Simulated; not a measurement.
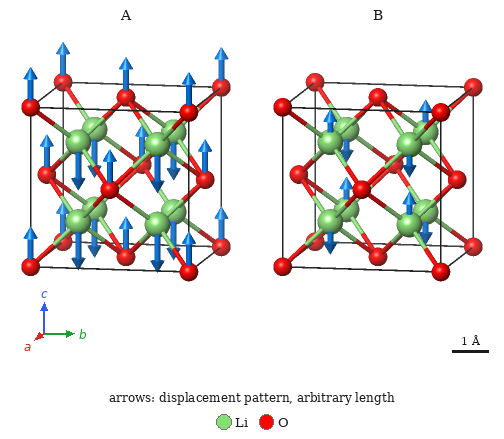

Modes of solid Li2O, space group Fm-3m (No. 225), at the zone centre (one member of each degenerate set). The blue arrows give the relative displacements of the atoms. The picture is a ball-and-stick view of the conventional cell (4 times the calculation's cell), seen slightly off an axis. Lengths and directions refer to the drawn axes.

Theory: DFT PBEsol, scalar-relativistic, plane waves, PAW.

Frequencies are those without the non-analytic (LO–TO) term.

### Give the symmetry species and the selection rules of each.

A is T₁u, infrared-active by symmetry (444 cm⁻¹). B is T₂g, Raman-active by symmetry (535 cm⁻¹). The crystal has a centre of inversion, so no mode is both.

Run time: the PBEsol phonon run behind this took 9.7 s of wall time on one thread of Arm Neoverse V1, with a peak memory of 0.37 GiB. The host was shared, so the time is rough. The program was a development build.
